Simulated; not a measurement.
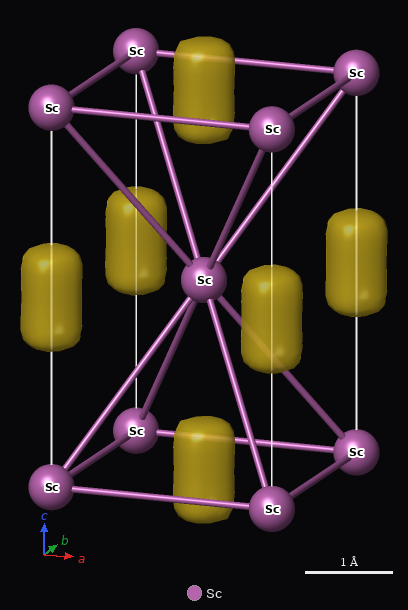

The picture shows: Sc. Isosurface of the electron localisation function at 0.65 (yellow), seen slightly off an axis. Only the valence region is drawn (cores and ρ < 0.01 e/Å³ removed). Sticks mark near contacts.

Space group I4/mmm; changed on purpose from its base cell (strain -0.1500 x Voigt [1, 1, 0, 0, 0, 0], atoms carried along); computed pressure about 35 GPa in this cell; computed without spin polarisation.

Level of theory: DFT r2SCAN, scalar-relativistic, plane waves, PAW.

Core electrons are frozen (PAW), and the valence fields are smoothed inside the atomic spheres.

**Identify the bonds, lone pairs and shells in this picture.**

The ELF exceeds this value in two pockets between the atoms, centred on no nucleus (multi-centre or interstitial), counted in one cell of 2 atoms. Any copies at cell faces, edges or corners count once. There are no localised bonds or lone pairs at this value.

Values along some short contacts:
Sc–Sc (2.73 Å): the ELF is about 0.05 at the midpoint; no localised pair shows between them. Sc–Sc (2.98 Å): the ELF is about 0.25 at the midpoint: no localised pair shows between them.

The r2SCAN single point behind this took 15 s of wall time on one thread of Arm Neoverse V1, with a peak memory of 0.43 GiB. Command: `dft run input.yaml --threads 1 --pin off --max-ram 2560MiB --backend cpu --events-out ev --progress --plain --runs-dir out`. The host was shared, and the program was a development build.
